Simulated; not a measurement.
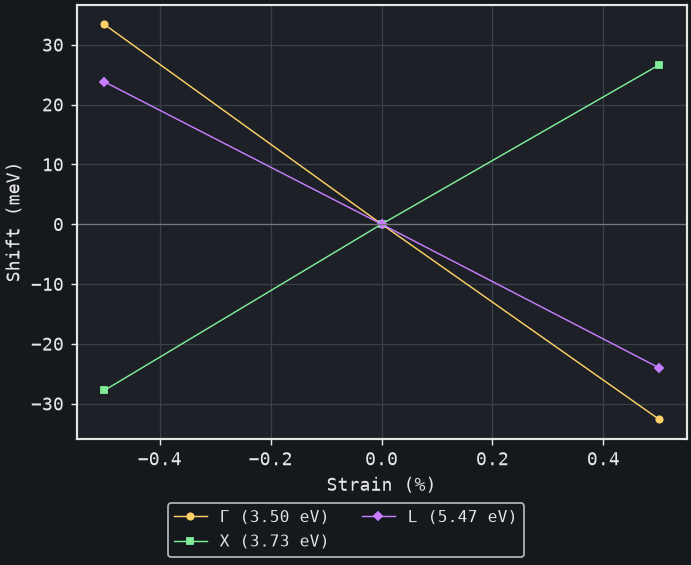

Shifts of the lowest conduction level at the points named, against the centre of the valence top at Γ (unstrained energies in the legend).

System: rocksalt CsI, space group Fm-3m (No. 225), 2 atoms in the primitive cell, in a cell relaxed beforehand; cubic a = 7.460 Å. Here all lengths are changed by ±0.5 %, and the atoms are carried along without relaxing. Method: LDA, built-in PAW set, spin-orbit coupling, no magnetisation, 6×6×6 k mesh, 420 eV cutoff, fixed occupations.

### How fast does each conduction level move?

For each 1 % of strain: −66 meV at Γ, +54 meV at X and −48 meV at L. Over dlnV = 3 % that gives deformation potentials of −2.2 eV at Γ, +1.8 eV at X and −1.6 eV at L, against the valence top.

The PAW data sets were made with another functional. LDA, GGA and most meta-GGA functionals understate gaps. The usual form of CsI is CsCl-type.

Run times: 3 timed runs behind this (inputs of 2 atoms) took 19 s of wall time each, on one thread of Arm Neoverse V2. The hosts were shared, and the program was a development build.
